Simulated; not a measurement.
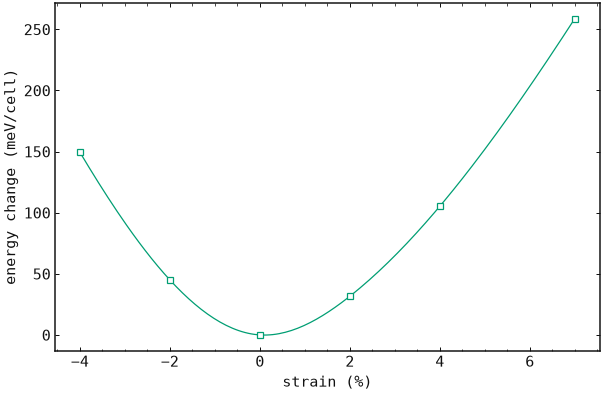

The plot gives the computed energy change against strain for GeSe (a slab or sheet, periodic in two directions).

Structure:
```yaml
crystal:
  lattice:
    - [3.96270, 0.00000, 0.00000]
    - [0.00000, 4.23370, 0.00000]
    - [0.00000, 0.00000, 31.55810]
  atoms:
    - { symbol: Ge, position: [0.75000, 0.59897, 0.46161] }
    - { symbol: Se, position: [0.25000, 0.01740, 0.45880] }
    - { symbol: Se, position: [0.75000, 0.51740, 0.54120] }
    - { symbol: Ge, position: [0.25000, 0.09897, 0.53839] }
```

Calculation: a free-standing sheet under strain in its plane, atoms relaxed at each strain, energy counts from the given unstrained cell, the sheet is isolated along c, plane waves with PAW datasets, Γ-centred k mesh. Level: PBE with D3(BJ), no spin polarisation.

- wave cutoff: 420 eV
- k mesh: 8×6×1
- occupations: Gaussian
- smearing width: 0.02 eV
- boundary: isolated
- strain kind: biaxial

Question: Does the undistorted structure sit at the bottom of the curve?

Answer: Yes: the energy rises on both sides of the starting structure, which is therefore a minimum along this path.

Limits of the calculation: gap smaller between mesh points.

Wall time of the runs with 4 atoms in the input: PBE+D3(BJ) cell relaxation, 63 s on 2 threads of AMD EPYC 9R45 (Zen 5); PBE+D3(BJ) relaxation (5 runs), 99 s to 3 min each on 2 threads of Intel Xeon Platinum 8259CL (Skylake/Cascade Lake). The times give a sense of scale, and aren't a controlled comparison. The hosts were shared, so the times are rough. The program was a development build.
